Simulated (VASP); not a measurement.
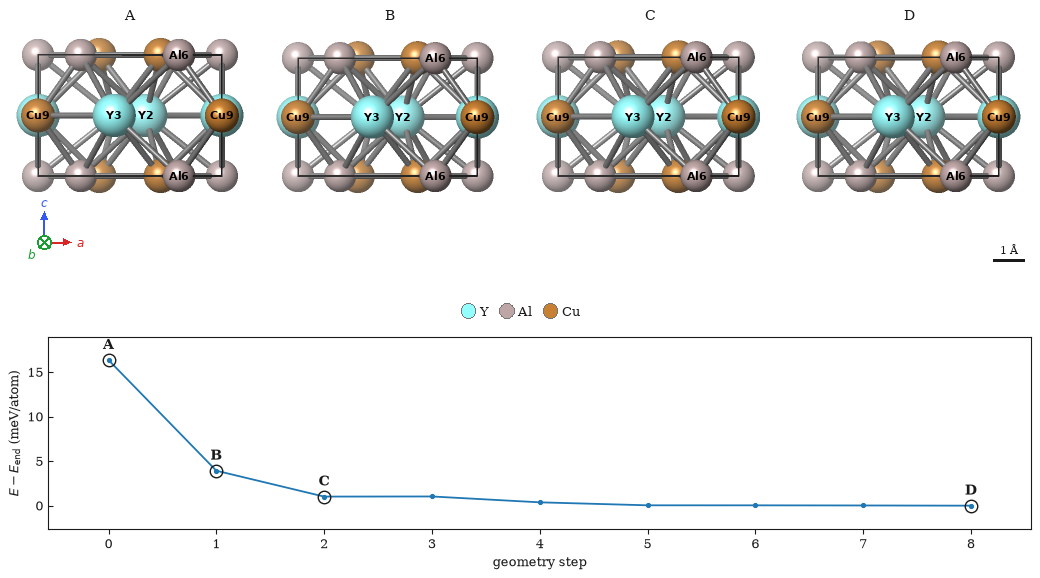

Frames of a relaxation of crystalline YAlCu (set up in P-62m), marked on the history of the run. The picture is a ball-and-stick view of the cell of the calculation, seen along the b axis.

The run lets cell and atoms move.

The calculation used VASP, Kohn-Sham DFT of a periodic cell, LDA, VASP PAW LDA potentials, recommended.

Input
```
SYSTEM = YAlCu
ALGO     = Normal         ! electronic algorithm
EDIFF    = 1E-6           ! SCF threshold, eV
EDIFFG   = -0.01          ! ionic threshold
ENCUT    = 600            ! plane-wave cutoff, eV
IBRION   = 2              ! ionic algorithm
ISIF     = 3              ! what is computed and relaxed
ISMEAR   = 1              ! smearing method
KPAR     = 4            
LASPH    = .True.         ! aspherical terms in the spheres
LCHARG   = .False.        ! write CHGCAR
LREAL    = .False.        ! projectors in reciprocal space
LWAVE    = .False.        ! write WAVECAR
NELM     = 80             ! most SCF steps
NSW      = 90             ! ionic steps
PREC     = Accurate       ! precision mode
SIGMA    = 0.1            ! smearing width, eV
```

Command:
```bash
cat potpaw_LDA.64/Y_sv/POTCAR potpaw_LDA.64/Al/POTCAR potpaw_LDA.64/Cu/POTCAR > POTCAR
mpirun -np 4 vasp_std > vasp.out
```

What happens along the run?

Answer. Over 8 geometry steps the energy falls by 16.3 meV per atom. Largest force component: 0.16 eV/Å at the start, 0.0035 eV/Å at the end. Pressure: −4.45 GPa at the start and −0.01 GPa at the end. The largest moves relative to the cell, 0.029 Å, are those of Al atoms. Largest moves by element: Al 0.029 Å, Y 0.010 Å. Cu stays in place. The volume changes by −5.3 %, with a = b 7.020 → 6.902 Å (−1.7 %), c 4.004 → 3.922 Å (−2.1 %). Some distances before and after: Al–Y 3.187 → 3.098 Å, Y–Y 3.662 → 3.595 Å, Al–Cu 2.762 → 2.696 Å, Cu–Y 2.912 → 2.856 Å. The space group stays P-62m (No. 189). It ran on 4 threads of AMD EPYC 9R14 (Zen 4), with other jobs on the host. From step 0 to 1: volume −7.4 %, energy −12.4 meV per atom. From step 1 to 2: volume +2.3 %, energy −2.9 meV per atom. From step 2 to 8: Al atoms move most (0.02 Å), energy −1.0 meV per atom.

The LDA cell relaxation behind this (9 atoms in its input) took 8.9 min of wall time on 4 MPI ranks of AMD EPYC 9R14 (Zen 4). The machine was shared with other jobs, which can slow a run.
